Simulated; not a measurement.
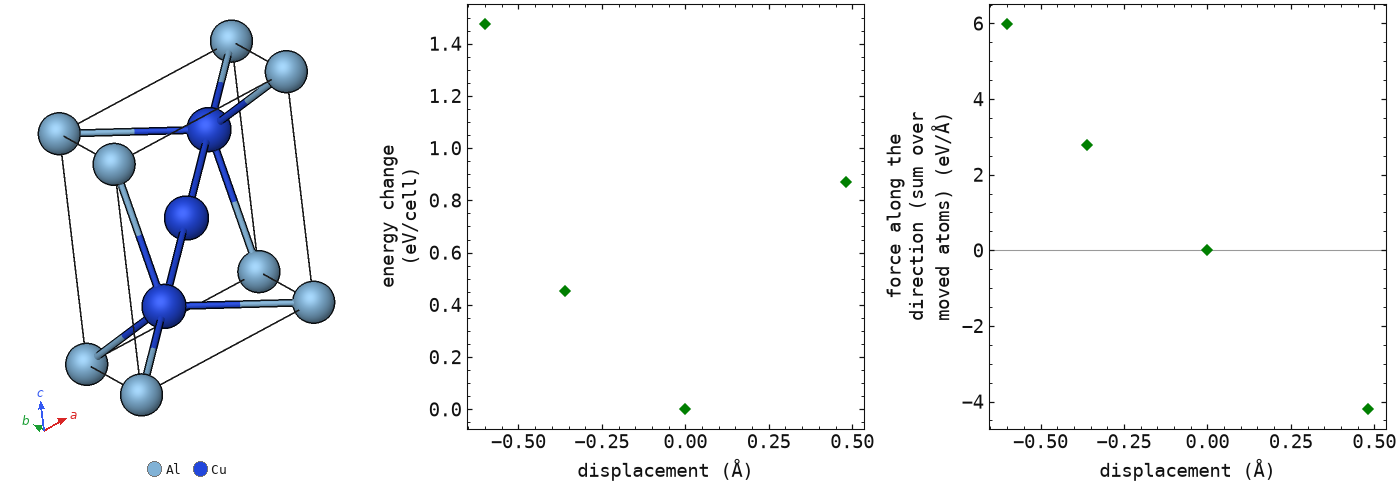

Energy change and force along the direction (sum over moved atoms) against displacement for AlCu₃, space group Fm-3m (No. 225). The cell is drawn beside the plot.

The energy rises on both sides of the starting structure, which is therefore the lowest of these points. The energy change is 1.48 eV/cell at displacement −0.60 Å and 0.87 eV/cell at 0.48 Å; the lowest computed point is at displacement 0.00 Å (0.00 eV/cell), and no other minimum shows. The force along the direction (sum over moved atoms) falls from 6.0 eV/Å at displacement −0.60 Å to −4.2 eV/Å at 0.48 Å, and changes sign near 0.00 Å.

How it was computed, with an electronic-structure code: one atom of a crystal moved along a line, all else fixed, by plane-wave density functional theory with PAW datasets, free energies less that of the undisturbed cell; scalar-relativistic. Level: r2SCAN, no spin polarisation.

```tsv
setting	value
wave cutoff	500 eV
k mesh	14×14×14
occupations	Gaussian
smearing width	0.15 eV
k shift	(0, 0, 0) (mesh steps)
start	relaxed
moved atom	3
direction	(0.7071, 0.7071, 0) (Cartesian unit vector)
```

Starting cell:
```
CELL_PARAMETERS angstrom
0.00000 2.89067 2.89067
2.89067 0.00000 2.89067
2.89067 2.89067 0.00000
ATOMIC_POSITIONS crystal
Al 0.00000 0.00000 0.00000
Cu 0.50000 0.50000 0.50000
Cu 0.25000 0.25000 0.25000
Cu 0.75000 0.75000 0.75000
```

Time and hardware: 4 of the runs behind this (r2SCAN single point; inputs of 4 atoms) took 28 s to 3.8 min of wall time each, on 1 to 2 threads of Intel Xeon at 2.5 GHz (Skylake/Cascade Lake), where recorded. Some hosts were shared with other jobs. The program was a development build.
